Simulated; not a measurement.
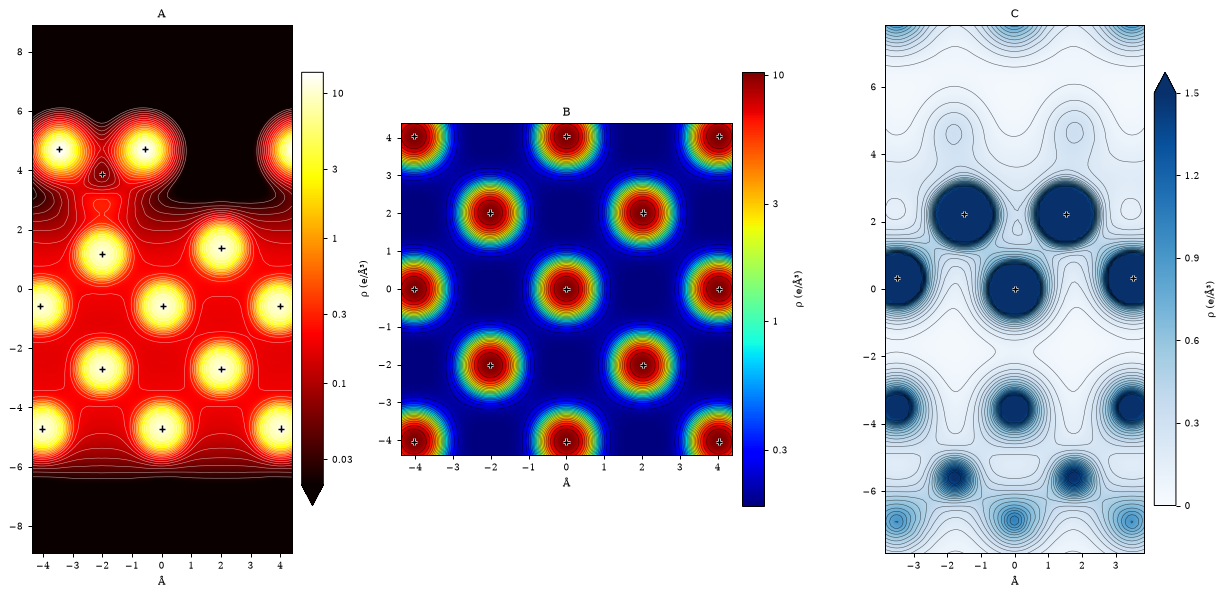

The valence electron density of 3 systems, each on a plane through atoms (crosses mark nuclei in the plane).

Computed with DFT PBE+D3(BJ), scalar-relativistic, plane waves, PAW.

System 1: Ti16AlF2 (slab), the (110) plane of the calculation cell, a cut from vacuum to vacuum. Relaxed with some atoms or directions held in place (force components of up to 0.6 eV/Å remain); computed without spin polarisation.

```cif
data_structure
_symmetry_space_group_name_H-M 'P 1'
_symmetry_Int_Tables_number 1
_cell_length_a 5.7103
_cell_length_b 5.7103
_cell_length_c 25.8867
_cell_angle_alpha 90.000
_cell_angle_beta 90.000
_cell_angle_gamma 90.000
_cell_volume 844.09
loop_
_atom_site_label
_atom_site_type_symbol
_atom_site_fract_x
_atom_site_fract_y
_atom_site_fract_z
_atom_site_occupancy
Ti1 Ti 0.25000 0.25000 0.32835 1
Ti2 Ti 0.25000 0.75000 0.32835 1
Ti3 Ti 0.75000 0.25000 0.32835 1
Ti4 Ti 0.75000 0.75000 0.32835 1
Ti5 Ti 0.50000 0.50000 0.40634 1
Ti6 Ti 0.50000 0.00000 0.40634 1
Ti7 Ti 0.00000 0.50000 0.40634 1
Ti8 Ti 0.00000 0.00000 0.40634 1
Ti9 Ti 0.74636 0.74633 0.48760 1
Ti10 Ti 0.74344 0.25659 0.48810 1
Ti11 Ti 0.25656 0.74341 0.48810 1
Ti12 Ti 0.25364 0.25367 0.48760 1
Ti13 Ti 0.00000 0.00000 0.55600 1
Ti14 Ti 0.00000 0.50000 0.56536 1
Ti15 Ti 0.50000 0.00000 0.56528 1
Ti16 Ti 0.50000 0.50000 0.56368 1
Al1 Al 0.00000 0.00000 0.65986 1
F1 F 0.17865 0.82005 0.69226 1
F2 F 0.82135 0.17995 0.69226 1
```

System 2: Ti, the (001) plane of the conventional cell. Space group Fm-3m; computed without spin polarisation.

```xyz
4
Lattice="4.0378 0.0000 0.0000 0.0000 4.0378 0.0000 0.0000 0.0000 4.0378" Properties=species:S:1:pos:R:3 pbc="T T T"
Ti    0.0000    0.0000    0.0000
Ti    2.0189    2.0189    0.0000
Ti    2.0189    0.0000    2.0189
Ti    0.0000    2.0189    2.0189
```

System 3: ReTe16Mo7 (cell charge −1, with a compensating background) (cell with a defect), the (011) plane of the calculation cell. Spin-polarised.

```
Te Re Mo
1.0
     3.49697    6.05693    0.00000
     3.49697   -6.05693    0.00000
     0.00000    0.00000  -13.70217
Te Re Mo
16 1 7
Cartesian
  1.7340 -1.0258 -12.1011
  3.4764 -4.0389 -12.0992
  3.4915 2.0201 -12.0998
  5.2306 -1.0155 -12.1479
  3.4247 -2.0437 -5.1670
  1.7395 1.0113 -5.4735
  5.2317 1.0468 -5.2198
  3.5377 4.0253 -5.1534
  3.4245 -2.0437 -1.7156
  1.7394 1.0100 -1.4102
  5.2317 1.0470 -1.6625
  3.5376 4.0253 -1.7289
  1.7340 -1.0256 -8.4808
  3.4770 -4.0389 -8.4823
  3.4909 2.0202 -8.4816
  5.2305 -1.0161 -8.4333
  1.7495 -0.7271 -3.4418
  3.6845 -4.1854 -3.4416
  3.2877 1.8687 -3.4414
  5.2149 -0.9795 -3.4410
  3.5092 -2.0093 -10.2909
  1.7358 1.0020 -10.2913
  5.2318 0.9744 -10.2905
  3.4552 4.0489 -10.2909
```

Match each panel to its system.

Answer. Panel A is system 1, Ti16AlF2: the plane holds Ti, Al and F. Al–F (1.67 Å): ρ at the midpoint is about 0.85 e/Å³. Panel B is system 2, Ti: the plane holds Ti. Ti–Ti (2.86 Å): ρ at the midpoint is about 0.2 e/Å³. Panel C is system 3, ReTe16Mo7: the plane holds Te, Re and Mo. Re–Te (2.67 Å): the density is about 0.5 e/Å³ at the midpoint.

Wall time of the runs: PBE+D3(BJ) cell relaxation, 2.9 s; PBE+D3(BJ) relaxation (2 runs, 19 to 24 atoms), 2.5 min each. They ran on 4 threads of various AMD EPYC and Intel Xeon processors. Launch command: `dft run input.yaml --threads 4 --pin off --max-ram 10240MiB --backend cpu --events-out ev --progress --plain --runs-dir out`. Each time covers all that its run computed. The hosts were shared, so the times are rough. The program was a development build.
